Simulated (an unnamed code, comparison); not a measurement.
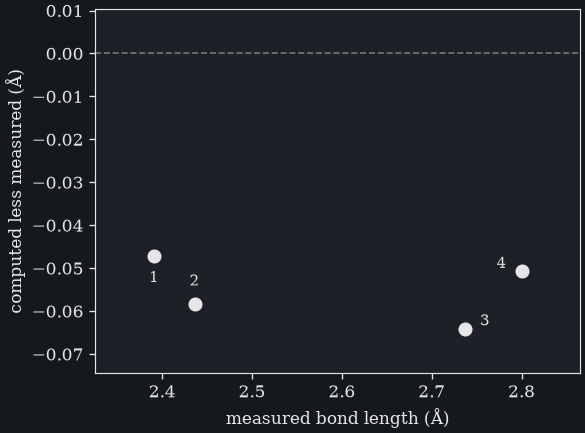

Comparison of calculated and measured values of the bond length for MgNiGe (orthorhombic TiNiSi type), space group Pnma (No. 62). The deviations are plotted against the measured values. Points: 1 = Ni-Ge no.1; 2 = Ni-Ge no.3; 3 = Ni-Mg no.4; 4 = Mg-Ge no.6.

The measurement: single-crystal X-ray diffraction; bulk crystal.

The mean deviation, computed less measured, is −0.055 Å and the mean absolute deviation 0.055 Å; every computed value is too low. The values, computed (measured): Ni-Ge no.1 2.344 (2.391); Ni-Ge no.3 2.378 (2.436); Ni-Mg no.4 2.673 (2.737); Mg-Ge no.6 2.749 (2.800).

Method: density functional and related methods for the ideal system with static nuclei, beside a published experiment (unnamed code).

measurement temperature 300 K; method LDA; wave cutoff 420 eV; k mesh 6x10x6.

Notes kept with the whole set of runs made for this paper; some concern runs or levels that aren't shown here:
- Plain PBE (with or without D3, U or spin-orbit coupling) is not among the levels shown.
- r2SCAN is not among the levels shown.

Cost: 4 of the runs behind this (unnamed code; inputs of 12 atoms) took 3.8 s to 5 min of wall time each, on 4 threads of Intel Xeon 6975P-C (Granite Rapids) or Intel Xeon at 2.5 GHz (Skylake/Cascade Lake). The hosts were shared with other jobs. The unnamed code was a development build.
